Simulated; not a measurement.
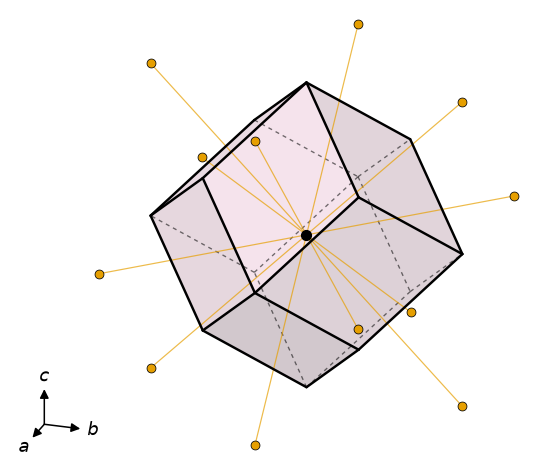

The Wigner–Seitz cell of the crystal's lattice, with lines to the lattice points that define its faces. Crystal: InP, a calculation's input that goes back to an entry of the Crystallography Open Database (an earlier step may have relaxed or displaced it). The drawing is computed from the coordinates (standard cell, symmetry found to 0.002 Å).

a = 5.908 Å, b = 5.908 Å, c = 5.908 Å, α = 90.00°, β = 90.00°, γ = 90.00°; lattice centring F.

### What is the cell's combinatorial type?

A rhombic dodecahedron: 12 faces (12 with 4 edges), 24 edges, 14 vertices. Its volume is that of the primitive cell, 51.5 Å³.

### Which lattice vectors do the faces bisect?

```csv
example,length (Å),faces,edges of each,area (Å²)
1/2 a + 1/2 b,4.18,12,4,6.2
```

Cost: the run behind this (2 atoms in its input) took 14 s on one NVIDIA H100 GPU, with one thread of AMD EPYC 7R13 (Zen 3). The host was shared with other jobs. The program was a development build.
